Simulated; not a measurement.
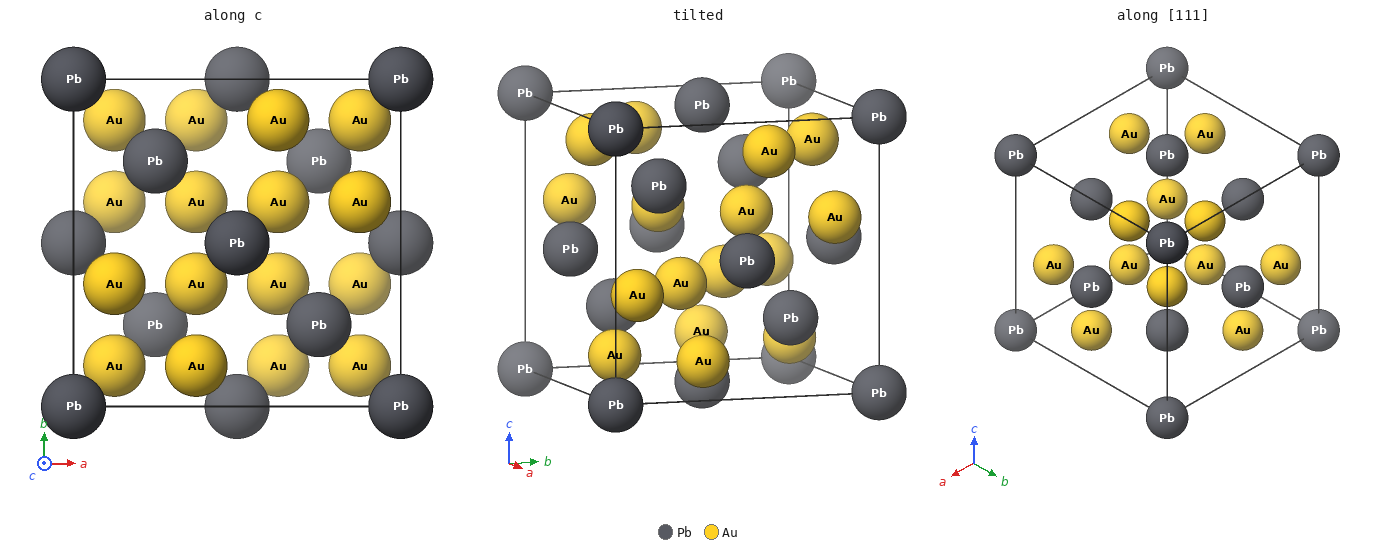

A spheres-only picture of a crystal structure, seen along the c axis, slightly off an axis and along [111]. Atoms at the boundary of the conventional unit cell (the box) are drawn once for each face, edge or corner they touch.

The box has a = 7.927 Å, b = 7.927 Å, c = 7.927 Å, α = 90.00°, β = 90.00°, γ = 90.00°.

**What ratio of elements does the structure have?**

PbAu₂. The cell holds 8 Pb, 16 Au, counting shared atoms by their share.

**What are the crystal system and the lattice centring?**

Face-centred cubic.

**What is the Hermann-Mauguin symbol of the space group?**

Fd-3m (No. 227), with Pb on 8a and Au on 16d.

Starting structure: a structure as deposited in the Crystallography Open Database. Earlier steps of the study may have refined or changed the cell and positions. The program was used for an electronic-structure calculation on it.

At this level of theory the cell isn't at rest (compressed, at 7 GPa), so its distances can differ from those at equilibrium, the more so the softer the solid.

Cost: the run behind this (6 atoms in its input) took 26 s of wall time on 2 threads (processor not recorded). The program was a development build.
